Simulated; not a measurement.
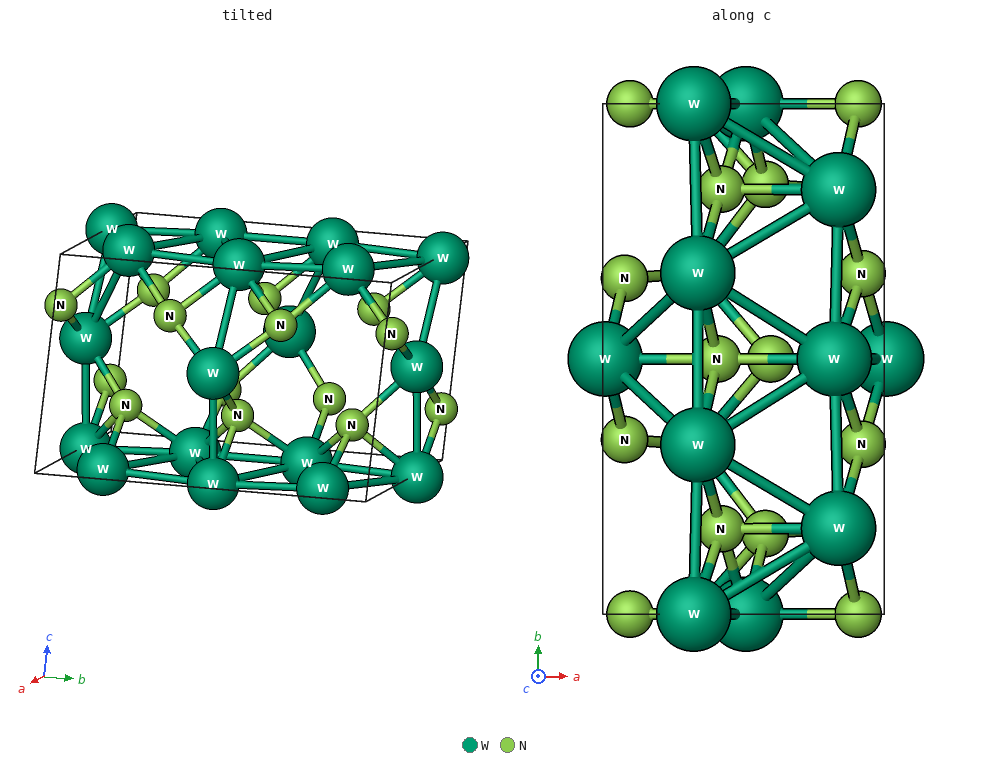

Ball-and-stick representation of a periodic structure, projected slightly off an axis and along the c axis. The frame is the conventional unit cell; atoms at its boundary are shown with their periodic copies. Cell: a = 5.02 Å, b = 8.64 Å, c = 5.37 Å, α = 90.00°, β = 108.35°, γ = 90.00°.

Starting structure: a structure listed in the Materials Project. Earlier steps of the study may have refined or changed the cell and positions. The program was used for an electronic-structure calculation on it.

> Notes on the structure:

The structure is one of W$_{2}$N$_{3}$. The structure has Cm (No. 8) symmetry and a base-centred monoclinic lattice. One cell contains 8 W, 12 N, 20 atoms in all. The coordination, counted out to bonding distance, is W 10 to 14 (mean 12.5) and N 4.

Calculation details: DFT PBE, scalar-relativistic, plane waves, PAW; a basis cut at 420 eV, k-points about 0.19 Å⁻¹ apart, Gaussian smearing of 0.1 eV, no spin polarisation.

> Is the electronic structure metallic or gapped?

No gap: in this calculation bands cross the Fermi level.

> What does a Bader analysis give?

W +1.80 to +2.45 e; N -1.32 e.

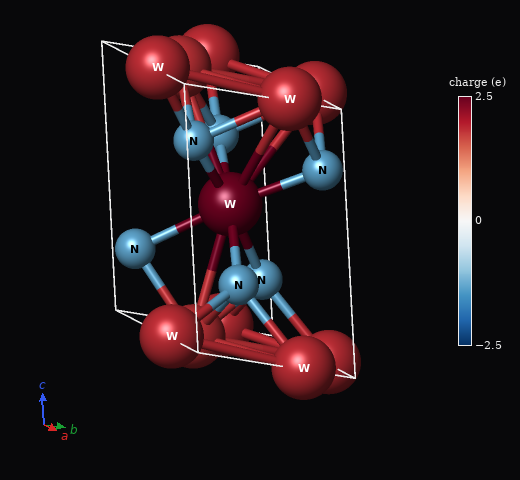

The atoms coloured by those charges. The run's cell of 10 atoms is drawn, so axes and origin can differ from the first picture.

> Do the forces and the stress vanish for this geometry?

Yes. All forces vanish to within 0.01 eV/Å. The pressure is 0.0 GPa, close to zero.

Cost: the PBE single point behind this (10 atoms in its input) took 5.4 min (wall time) on 2 threads of Intel Xeon Platinum 8259CL (Skylake/Cascade Lake), with a peak memory of 2 GiB. Command: `dft run input.yaml --threads 2 --pin off --max-ram 5120MiB --backend cpu --events-out ev --progress --plain --runs-dir out`. The host was shared, and the program was a development build.
